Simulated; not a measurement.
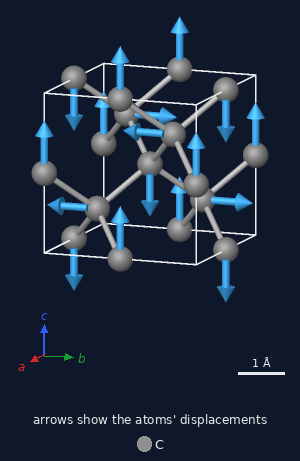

One vibrational mode of crystalline C at the zone centre of a doubled cell. The blue arrows give the relative displacements of the atoms. Style: ball-and-stick. Shown: the conventional cell (2 times the calculation's cell), slightly off an axis. Lengths and directions refer to the drawn axes.

Level of theory: DFT PBE, scalar-relativistic, plane waves, PAW.

Input
```yaml
crystal:
  lattice:
    - [0.0, -1.7857375322, -1.7857375322]
    - [0.0, 1.7857375322, -1.7857375322]
    - [3.5714750644, 0.0, 0.0]
  atoms:
    - { symbol: C, position: [0.5, 0.5, 0.0] }
    - { symbol: C, position: [0.0, 0.0, 0.5] }
    - { symbol: C, position: [0.0, 0.5, 0.25] }
    - { symbol: C, position: [0.5, 0.0, 0.75] }
basis:
  ecutwfc: 420
kpoints:
  mp_grid: { grid: [10, 10, 6] }
hamiltonian:
  xc: pbe
scf:
  occupations: { method: gaussian, width: 0.05 }
output:
  eigenvalues: true
phonons:
  method: fd
  supercell: [1, 1, 1]
  amplitude: 0.02
  eigenvectors: true
  dielectric: false
```

Run as
```bash
dft run input.yaml --threads 2 --pin off --max-ram 5120MiB --backend cpu --events-out ev --progress --plain --runs-dir out
```

Frequencies are those without the non-analytic (LO–TO) term.

### Give the character and frequency of this mode.

This is a doubly degenerate mode (one member of the set is drawn) at 780 cm⁻¹, the lowest level (the three translations aside). Atoms of one kind move against one another, with no net shift of their sublattice; the C–C bond lengths don't change to first order, so for these it is a bending, tilting or sliding motion. It changes sign from one half of the doubled cell to the other: it belongs to the zone boundary, q = (0, 1/2, 1/2) in the reciprocal vectors of the undoubled cell.

Cost: the PBE phonon run behind this took 2.8 s (wall time) on 2 threads of Intel Xeon 6975P-C (Granite Rapids), with a peak memory of 0.46 GiB. The host was shared, and the program was a development build.
